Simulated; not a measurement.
A periodic structure is given below.

```xyz
30
Lattice="5.2898 0.0000 0.0000 -2.6449 4.5811 0.0000 0.0000 0.0000 13.8485" Properties=species:S:1:pos:R:3 pbc="T T T"
Li    0.0000    3.0541    5.7702
Li    0.0000    0.0000    3.4621
Nb    0.0000    0.0000    6.9243
Nb    2.6449    1.5270    4.6162
O     2.0818    0.0000    3.4621
O    -1.0409    1.8029    3.4621
O     1.6040    2.7782    3.4621
O     3.2080    3.0541    5.7702
O     1.0409    1.2512    5.7702
O     3.6858    0.2759    5.7702
Li    0.0000    0.0000   10.3864
Li    2.6449    1.5270    8.0783
Nb    2.6449    1.5270   11.5404
Nb    0.0000    3.0541    9.2323
O    -0.5631    1.5270    8.0783
O     1.6040    3.3299    8.0783
O    -1.0409    4.3052    8.0783
O     3.2080    0.0000   10.3864
O     3.6858    2.7782   10.3864
O     1.0409    1.8029   10.3864
Li    2.6449    1.5270    1.1540
Li    0.0000    3.0541   12.6945
Nb    0.0000    3.0541    2.3081
Nb    0.0000    0.0000    0.0000
O     2.0818    3.0541   12.6945
O     1.6040    0.2759   12.6945
O     4.2489    1.2512   12.6945
O     0.5631    1.5270    1.1540
O     1.0409    4.3052    1.1540
O    -1.6040    3.3299    1.1540
```

What would you see if this were drawn?

Answer. The formula is LiNbO3. The atoms follow space group R-3c (No. 167); the Bravais lattice is rhombohedral (trigonal R). Content of the cell: 6 Li, 6 Nb, 18 O (Z = 6). The polyhedra are NbO6 octahedra; they share corners. Li is surrounded by three O in a trigonal planar arrangement at 2.08 Å. The Nb atoms are each bonded to six O in an octahedral arrangement at 2.00 Å. The neighbours of O are two Nb and one Li (2.00 Å to Nb, 2.08 Å to Li). The bonds build a three-dimensional framework.

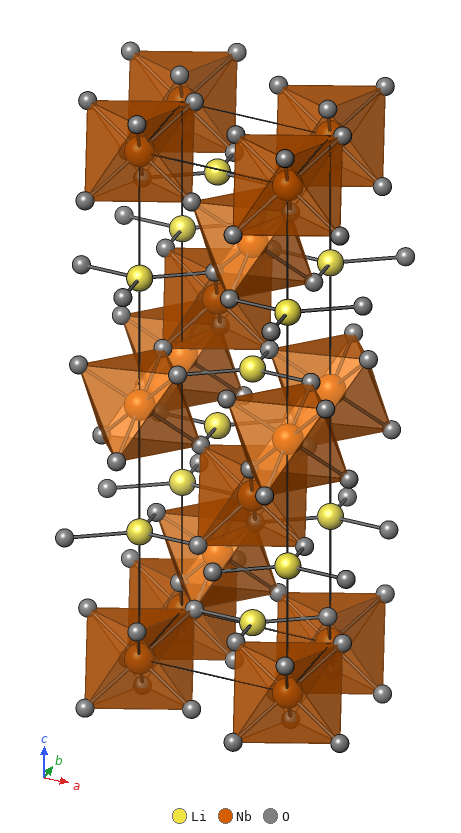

Polyhedral representation of a periodic structure, projected slightly off an axis. One conventional unit cell is outlined, and atoms on its boundary appear in each equivalent place. Some neighbours outside the box are added. Colours: lithium yellow, niobium orange, oxygen grey.

It goes back to a measured structure from the Crystallography Open Database. Earlier steps of the study, as a rule a relaxation of our own, may have changed the cell and positions, so they can lie some per cent off the listed ones. A calculation with the program used it as input.

At this level of theory the run's own cell isn't at rest (stretched, at -6 GPa), so its distances can differ from those at equilibrium, the more so the softer the solid.

Run time: a run of the r2SCAN single point behind this (10 atoms in its input) took 5.9 s of wall time on 2 threads of Intel Xeon Platinum 8488C (Sapphire Rapids), with a peak memory of 0.93 GiB. Command: `dft run input.yaml --threads 2 --pin off --max-ram 5120MiB --backend cpu --events-out ev --progress --plain --runs-dir out`. The host was shared with other jobs. The program was a development build.
